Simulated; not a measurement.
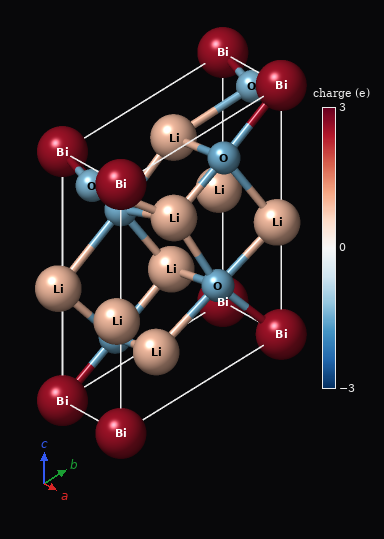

We look at a ball-and-stick model of the crystal slightly off an axis. The parallelepiped is the simulation cell. The atoms of this Li$_{5}$BiO$_{5}$ cell are coloured by their Bader charge.

Method: DFT, PAW plane waves, r2SCAN, spin-orbit; a 500 eV plane-wave basis, Brillouin-zone sampling on a 5×4×3 mesh, cold smearing of 0.02 eV, no moments seeded, so the run stays non-magnetic, spinor wavefunctions.

Q: Who donates electrons here and who accepts them?

A: Most positive: Bi; most negative: O. Charges: about Li +0.9 e; Bi +2.5 e; O -1.4 to -1.3 e.

Where the cell comes from: a structure as deposited in the Crystallography Open Database, scaled to 103.5 % of the listed volume. No relaxation was applied. It was the input of a calculation with the program.

At this level of theory the cell isn't at rest (force components up to 5.1 eV/Å), so its distances can differ from those at equilibrium, the more so the softer the solid.

The run behind this (11 atoms in its input) took 2.1 min of wall time on 4 threads (processor not recorded). The program was a development build.
